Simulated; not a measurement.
The compound is GeAs (space group I4mm, No. 107), taken as a calculation's input that goes back to an entry of the Crystallography Open Database (an earlier step may have relaxed or displaced it).

```xyz
4
Lattice="3.7150 0.0000 0.0000 0.0000 3.7150 0.0000 0.0000 0.0000 5.8320" Properties=species:S:1:pos:R:3 pbc="T T T"
Ge    0.0000    0.0000    0.0000
As    0.0000    0.0000    2.4144
Ge    1.8575    1.8575    2.9160
As    1.8575    1.8575    5.3304
```

Bonds are taken as As–Ge below 3 Å; no other contact counts. The graph is simplified in the usual way: terminal and isolated atoms are pruned, two-connected atoms become edges.

Derive the underlying net.

The result is a uninodal 5-connected, three-periodic net: Ge and As are 5-connected nodes. It is a single net, without interpenetration.

```tsv
node	links	point symbol	coordination sequence
Ge and As	5	4⁴·6⁶	5 16 33 58 89 128
```

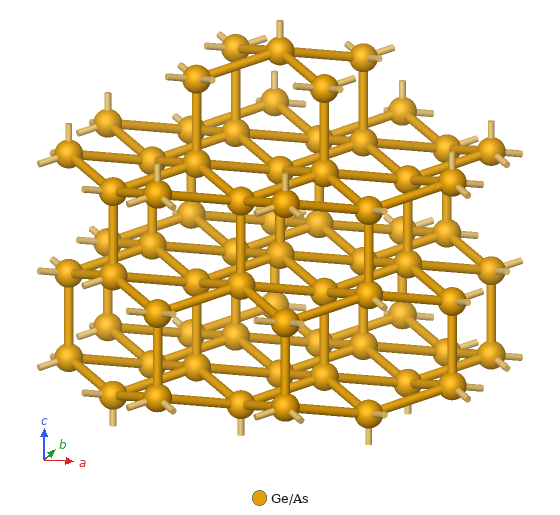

Nodes are coloured by topological kind. Edges to nodes outside the piece are drawn as stubs.

Timing: the r2SCAN single point behind this (2 atoms in its input) needed 38 s of wall time on one thread (processor not recorded). The command was `dft run input.yaml --threads 1 --pin off --max-ram 1228MiB --backend cpu --events-out ev --progress --plain --runs-dir out`. The program was a development build.
